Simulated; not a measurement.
System: MoW (space group Cmmm).

Method: plane-wave DFT, no spin polarisation; energies at scaled volumes of the given cell, shape and fractions fixed, counted from the fit's minimum, third-order Birch-Murnaghan fit. All runs: no spin polarisation.

- k mesh: 10×10×6
- occupations: Fermi–Dirac
- smearing width: 0.05 eV
- potentials: built-in PAW

Settings that differ: r2SCAN: density cutoff 2000 eV, wave cutoff 500 eV; LDA: density cutoff 1680 eV, wave cutoff 420 eV.

Predict the energy against volume, with one curve for each functional. The cases: r2SCAN; LDA.

The fitted equilibrium volumes, smallest first, are LDA 15.247, r2SCAN 15.792 Å³/atom. The fitted bulk moduli, smallest first, are r2SCAN 293.8, LDA 312.4 GPa.

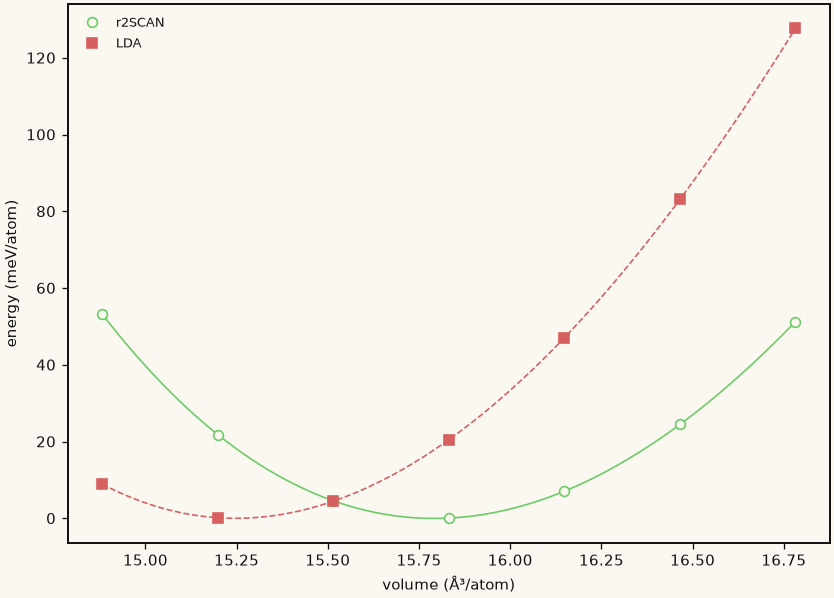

Note: shape and atomic fractions are frozen while scaling, which makes layered, chain and framework solids too stiff.

Time and hardware: 16 timed runs behind this (inputs of 2 atoms) took 3 to 28 s of wall time each (median 4.2 s), on 1 to 2 threads of AMD EPYC 7R43 (Zen 3) or Intel Xeon at 2.3 GHz. The hosts were shared, so the times are rough. The program was a development build.
